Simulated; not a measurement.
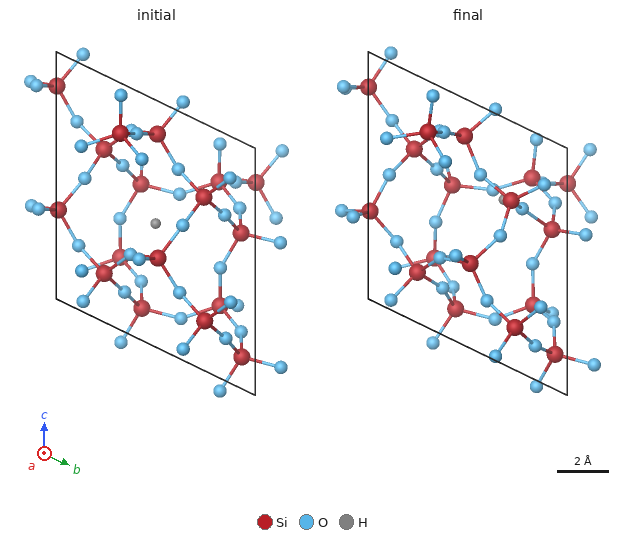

The structure of a defect cell of composition Si16HO32 (cell charge +1) before (left) and after (right) a relaxation, at one scale.

The picture is a ball-and-stick view of the cell of the calculation (origin shifted), seen along the a axis.

Case: H interstitial, charge +1, atoms relaxed at the host's cell.

Theory: DFT PBE, scalar-relativistic, plane waves, PAW. Settings: plane-wave cutoff 420 eV; k-point mesh 2 × 2 × 2; occupations gaussian; smearing width 0.01 eV; mesh shifted by (0.5, 0.5, 0.5); no spin polarisation; atoms relaxed in a fixed cell; force threshold 0.025 eV/Å; at most 45 steps.

### Summarise the run.

The H atom moves most: 1.73 Å roughly along [1 1 1]. By element the largest moves are H 1.73 Å, O 0.84 Å, Si 0.38 Å. The lattice vectors keep their values. Among the contacts that change: H–O 3.073 → 0.985 Å, O–Si 1.617 → 1.790 Å, O–Si 1.626 → 1.596 Å, O–Si 1.624 → 1.652 Å. New near contacts form, among them: H–O (3.07 → 0.99 Å). Among the angles between lasting bonds that change: Si–O–Si 173.1° → 144.5°, Si–O–Si 174.0° → 156.7°, Si–O–Si 175.8° → 160.1°. The energy falls by 4.552 eV per cell of the calculation in 21 accepted moves (22 points after the start). The largest force component goes from 0.74 to 0.016 eV/Å. 1 step only repeated the SCF at the same geometry. Cost: 4.8 min on 4 threads of Intel(R) Xeon(R) 6975P-C (Granite Rapids), with other jobs on the host, peak memory 2.7 GiB.

Limits of the set-up: the cell is charged, on a uniform background, and energies carry no finite-size correction.
